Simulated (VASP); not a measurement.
This input was run:

INCAR:
```
SYSTEM = TaN
PREC = Accurate
ENCUT = 520
EDIFF = 1E-6
ISMEAR = -1
SIGMA = 0.05
LREAL = .False.
LASPH = .True.
NELM = 60
ALGO = Normal
ISIF = 2
LWAVE = .False.
LCHARG = .False.
LMAXMIX = 4
METAGGA = TPSS
LMIXTAU = .True.
NBANDS = 24
```

KPOINTS:
```
regular mesh
0
Gamma
  10 10 5
  0 0 0
```

POSCAR:
```
TaN
1.0
    2.9217699809      0.0000000000      0.0000000000
   -1.4608849905      2.5303270275      0.0000000000
    0.0000000000      0.0000000000      5.9165150000
Ta N
2 2
Direct
    0.0000000000      0.0000000000      0.5000000000
    0.0000000000      0.0000000000      0.0000000000
    0.3333333333      0.6666666667      0.2500000000
    0.6666666667      0.3333333333      0.7500000000
```

KPOINTS_OPT:
```
path GMKGALHA,LM,KH
15
line-mode
reciprocal
 0.0000000000  0.0000000000  0.0000000000  G
 0.5000000000  0.0000000000  0.0000000000  M

 0.5000000000  0.0000000000  0.0000000000  M
 0.3333333333  0.3333333333  0.0000000000  K

 0.3333333333  0.3333333333  0.0000000000  K
 0.0000000000  0.0000000000  0.0000000000  G

 0.0000000000  0.0000000000  0.0000000000  G
 0.0000000000  0.0000000000  0.5000000000  A

 0.0000000000  0.0000000000  0.5000000000  A
 0.5000000000  0.0000000000  0.5000000000  L

 0.5000000000  0.0000000000  0.5000000000  L
 0.3333333333  0.3333333333  0.5000000000  H

 0.3333333333  0.3333333333  0.5000000000  H
 0.0000000000  0.0000000000  0.5000000000  A

 0.5000000000  0.0000000000  0.5000000000  L
 0.5000000000  0.0000000000  0.0000000000  M

 0.3333333333  0.3333333333  0.0000000000  K
 0.3333333333  0.3333333333  0.5000000000  H
```

System: NiAs-type TaN, space group P6_3/mmc, 4 atoms in the cell.

Method: TPSS, VASP PAW PBE potentials, release 64 (Ta_pv, N), no spin polarisation, no spin-orbit coupling, 10×10×5 k mesh, 520 eV cutoff, Fermi-Dirac smearing of 0.05 eV (VASP 6.6.1).

Predict the main features of the band structure. The path is Γ–M–K–Γ–A–L–H–A|L–M|K–H.

A metal: 4 bands cross the Fermi level along this path. Bands cross the Fermi level on Γ–M, M–K, K–Γ, Γ–A, H–A and K–H, and not on A–L, L–H and L–M. At H the nearest levels lie 0.45 eV below and 2.71 eV above the Fermi level.

The PAW data sets were made with another functional. Spin-orbit coupling is left out, which matters for Ta. The usual form of TaN is the ε phase (P-62m).

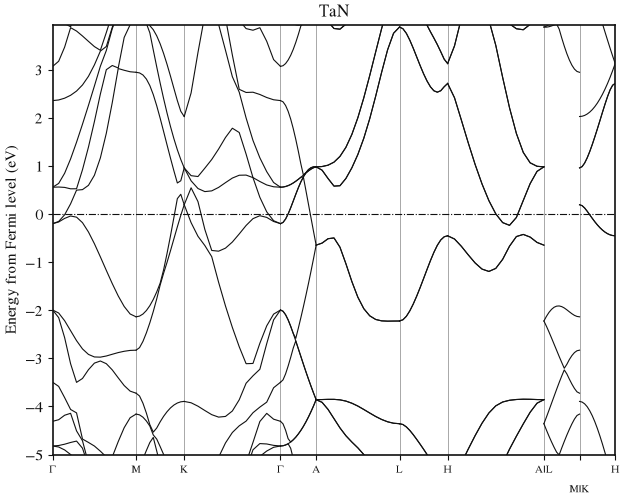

Band structure. Energies are counted from the Fermi level.

Run time: the TPSS band structure behind this (4 atoms in its input) took 6.3 min on one MPI rank of Intel Xeon Platinum 8488C (Sapphire Rapids). The command was `mpirun -np 1 vasp_std > vasp.out`. The host was shared, so the time is rough.
